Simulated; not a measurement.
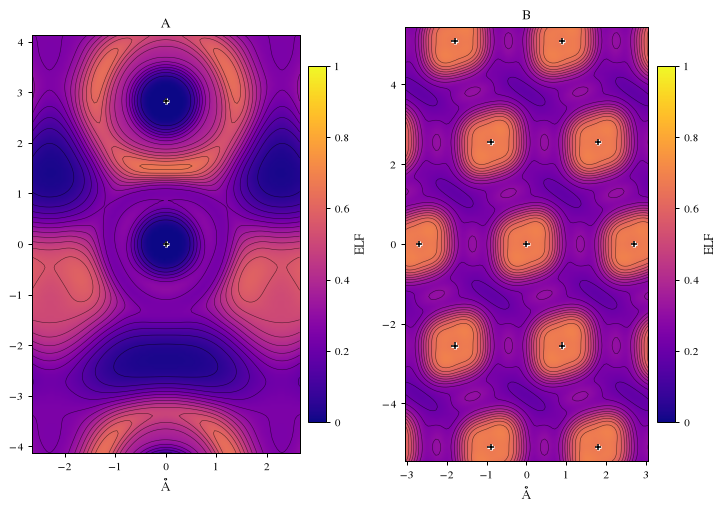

The electron localisation function of 2 systems, each on a plane through atoms (crosses mark nuclei in the plane).

Computed with DFT PBEsol, scalar-relativistic, plane waves, PAW.

System 1: Pt, the (010) plane of the calculation cell. Space group Im-3m; a cell that goes back to a database of computed crystals (as listed there, or changed since), not necessarily the ambient phase.

System 2: InSb, the (100) plane of the conventional cell. Space group P6₃mc; a cell that goes back to a database of computed crystals (as listed there, or changed since), not necessarily the ambient phase.

> Match each panel to its system.

Panel A is system 2, InSb: the plane holds In and Sb. In–Sb (2.83 Å): the ELF peaks at about 0.65 between the atoms. Panel B is system 1, Pt: the plane holds Pt. Pt–Pt (2.70 Å): the ELF is about 0.30 at the midpoint; no shared electron pair shows on this line.

Wall time of the runs: PBEsol single point (8 atoms), 70 s on one thread of Arm Neoverse V1; PBEsol cell relaxation (4 atoms), 72 s on 4 threads of Intel Xeon Platinum 8259CL (Skylake/Cascade Lake). Each time covers all that its run computed. The hosts were shared with other jobs. The program was a development build.
